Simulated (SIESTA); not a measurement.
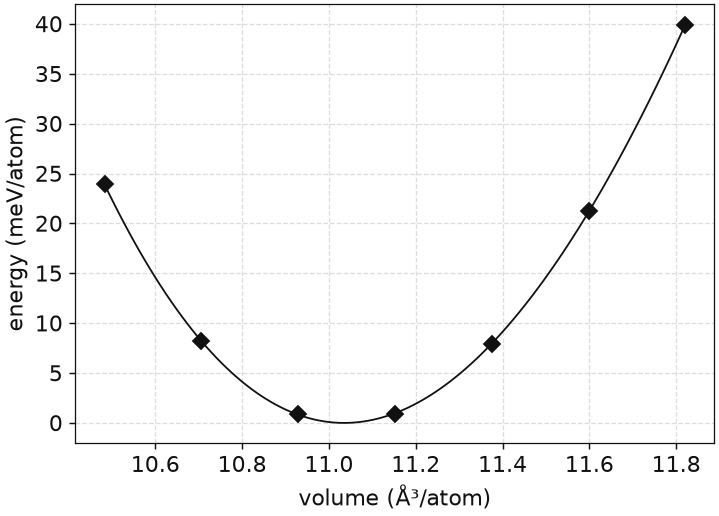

The figure shows the energy against volume.

Calculation (SIESTA 5.4.2): DFT in numerical atomic orbitals with pseudopotentials, non-collinear spins; energies at scaled volumes of the given cell, shape and fractions fixed, counted from the fit's minimum, third-order Birch-Murnaghan fit. Level: PBE, spin-orbit coupling, noncollinear.

For which of these solids was it computed?
A. TaN, Fm-3m (No. 225)
B. HfS₂, P-3m1 (No. 164)
C. HfO₂, Fm-3m (No. 225)

C, HfO₂: energy from 0.88 meV/atom to 39.91 meV/atom, V0 11.04 Å³/atom, B0 256 GPa. The others give: HfS₂, energy from 0.52 meV/atom to 39.24 meV/atom, V0 23.41 Å³/atom, B0 95.1 GPa; TaN, energy from 0.99 meV/atom to 66.10 meV/atom, V0 10.93 Å³/atom, B0 352 GPa.

For HfO₂, limits of the calculation: short basis over semicore shells.

For HfS₂, limits of the calculation: short basis over semicore shells; the atomic fractions, and in a volume scan the shape, are frozen while scaling, which makes layered, chain and framework solids too stiff.

For TaN, limits of the calculation: mulliken charges of long orbitals; short basis over semicore shells.

Run times: 3 timed runs behind this (PBE equation of state with spin-orbit coupling; inputs of 2 to 3 atoms) took 15 to 21 min of wall time each, on one thread of Arm Neoverse V1 or Arm Neoverse V2. The hosts were shared with other jobs, which can slow a run.
